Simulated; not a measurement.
System: Ge2Pt.

Input

```
crystal:
  lattice:
    - [5.774961768, 0.0, 0.0]
    - [0.0, 6.209196655, 0.0]
    - [0.0, 0.0, 2.9194221533]
  atoms:
    - { symbol: Ge, position: [0.1670572881, 0.6283433966, 0.0] }
    - { symbol: Ge, position: [0.8329427119, 0.3716566034, 0.0] }
    - { symbol: Ge, position: [0.3329427119, 0.1283433966, 0.5] }
    - { symbol: Ge, position: [0.6670572881, 0.8716566034, 0.5] }
    - { symbol: Pt, position: [0.0, 0.0, 0.0] }
    - { symbol: Pt, position: [0.5, 0.5, 0.5] }
basis:
  ecutwfc: 420
kpoints:
  mp_grid: { grid: [6, 6, 12] }
  band_path:
    path:
      - [[0.0, 0.0, 0.0], [0.5, 0.0, 0.0], [0.5, 0.5, 0.0], [0.0, 0.5, 0.0], [0.0, 0.0, 0.0], [0.0, 0.0, 0.5], [0.5, 0.0, 0.5], [0.5, 0.5, 0.5], [0.0, 0.5, 0.5], [0.0, 0.0, 0.5]]
      - [[0.5, 0.0, 0.0], [0.5, 0.0, 0.5]]
      - [[0.0, 0.5, 0.0], [0.0, 0.5, 0.5]]
      - [[0.5, 0.5, 0.0], [0.5, 0.5, 0.5]]
    npoints: 14
hamiltonian:
  xc: pbesol
scf:
  occupations: { method: gaussian, width: 0.1 }
  n_extra_bands: 15
output:
  forces: true
  stress: true
  eigenvalues: true
  populations: true
  dos: { projected: true, de: 0.02, nscf_kmesh: { grid: [9, 9, 18] } }
  bader: true
  write_density: true
  write_potential: true
  elf: true
  volumetric_format: npy
```

Command:

```sh
dft run input.yaml --threads 1 --pin off --max-ram 2560MiB --backend cpu --events-out ev --progress --plain --runs-dir out
```

Below, planes, directions and counts refer to the conventional cell (a = 5.77 Å, b = 6.21 Å, c = 2.92 Å, α = 90.00°, β = 90.00°, γ = 90.00°).

Space group Pnnm.

The calculation used DFT PBEsol, scalar-relativistic, plane waves, PAW.

> Predict the valence pseudo-density and electron localisation function between the atoms.

Ge–Ge (2.50 Å): the density is about 0.47 e/Å³ at the midpoint; the ELF peaks at about 0.75 between the atoms.
Ge–Pt (2.54 Å): the density is about 0.49 e/Å³ at the midpoint; the ELF is about 0.40 at the midpoint.
Bader's partition of the density gives Ge +0.40 and Pt −0.79 e.

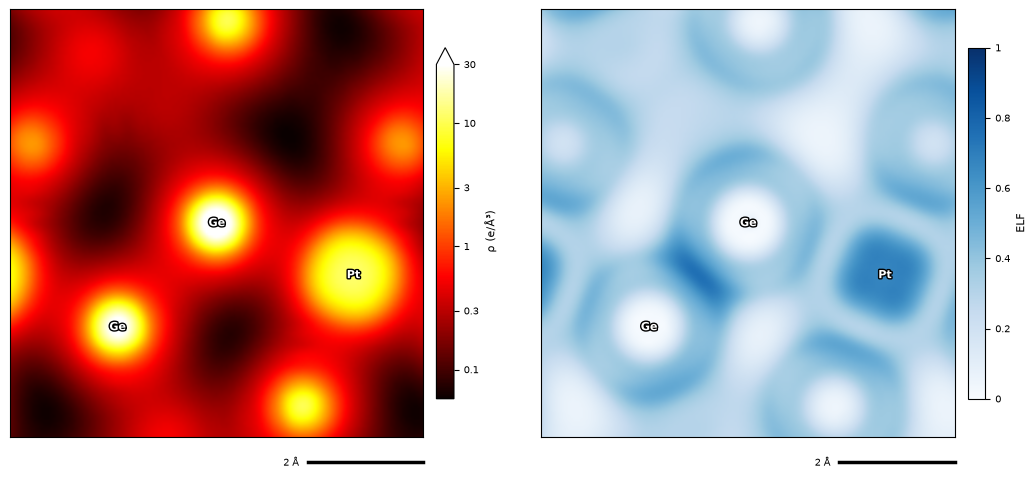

Computed valence pseudo-density and electron localisation function on the (111) plane of the conventional cell, in this order. Atoms just off the plane (Ge, 0.4 Å away) can leave unmarked features too.

The density is the valence pseudo-density of a PAW calculation; it isn't the true density close to the nuclei.

Run time: the PBEsol single point behind this (6 atoms in its input) needed 3.2 min of wall time on one thread of Arm Neoverse V2, with a peak memory of 1.1 GiB. The host was shared, and the program was a development build.
